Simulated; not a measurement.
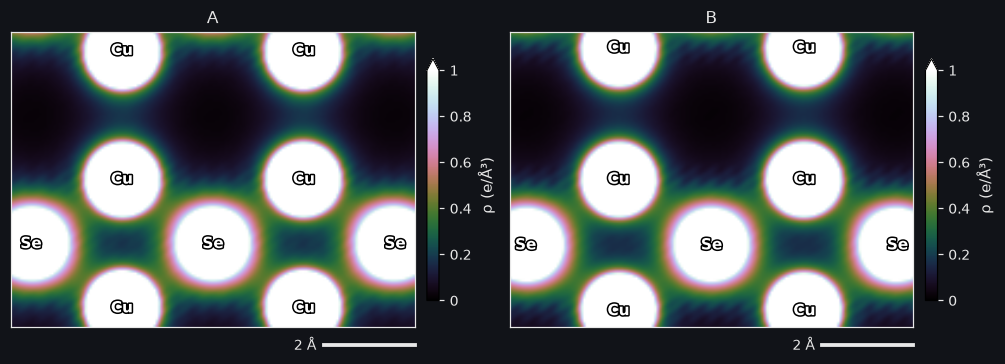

Cu2Se. The valence pseudo-density of two cells that differ in size, on the (101̄) plane of each (indices in the axes of the calculation cell), at one length scale and on one colour scale; one has 15.1 and the other 16.0 Å³ an atom.

Level of theory: DFT PBE, scalar-relativistic, plane waves, PAW.

In a PAW calculation such maps are meaningful between the atoms, not at the nuclei.

Question: Which panel shows the smaller cell, and what does the compression change?

Answer: Panel A is the smaller cell, by 6 % in volume. From the larger cell to the smaller, the shortest Cu–Se contact goes from 2.50 to 2.45 Å, and the density at its midpoint from 0.39 to 0.43 e/Å³; the pressure goes from 2.7 to 10 GPa.

Of two timed runs behind this (PBE single point; inputs of 3 atoms), the shorter needed 3.9 s of wall time and the longer 4.7 s, on one thread of Intel Xeon 6975P-C (Granite Rapids). The hosts were shared, and the program was a development build.
